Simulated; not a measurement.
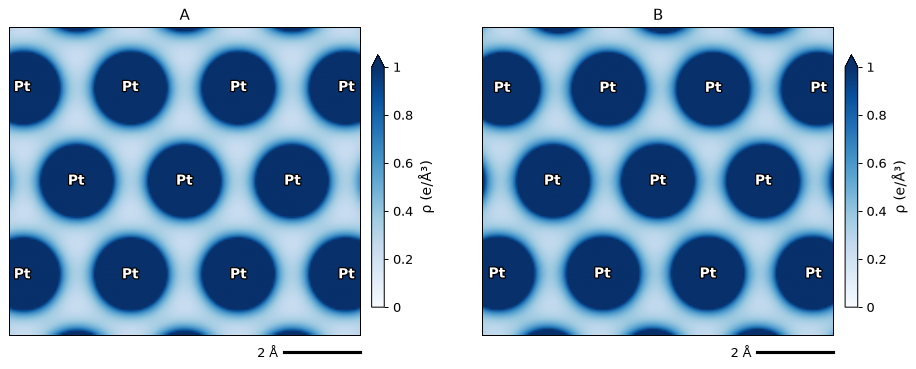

Pt. The valence charge density (pseudo) of two cells that differ in size and shape, on the (010) plane of each (indices in the axes of the calculation cell), at one length scale and on one colour scale: A has 16.2 Å³ an atom and B 15.4.

All numbers below come from DFT PBEsol, scalar-relativistic, plane waves, PAW.

The density is the valence pseudo-density of a PAW calculation; it isn't the true density close to the nuclei.

The larger cell:

```
Pt
1.0
     0.00000    2.00685    2.00685
     2.00685    0.00000    2.00685
     2.00685    2.00685    0.00000
Pt
1
Direct
  0.00000 0.00000 0.00000
```

The smaller cell: a = 2.770 Å, b = 2.770 Å, c = 2.838 Å, α = 59.18°, β = 59.18°, γ = 61.64°.

### What does the compression do to the bonding and the properties?

From the larger cell to the smaller, the shortest Pt–Pt contact goes from 2.84 to 2.77 Å, and the density at its midpoint from 0.34 to 0.38 e/Å³; the pressure goes from −17 to −6 GPa.

Time and hardware: of two timed runs behind this (PBEsol single point), the shorter took 8.1 s of wall time and the longer 18 s, on one thread of Intel Xeon at 2.5 GHz (Skylake/Cascade Lake). The hosts were shared with other jobs. The program was a development build.
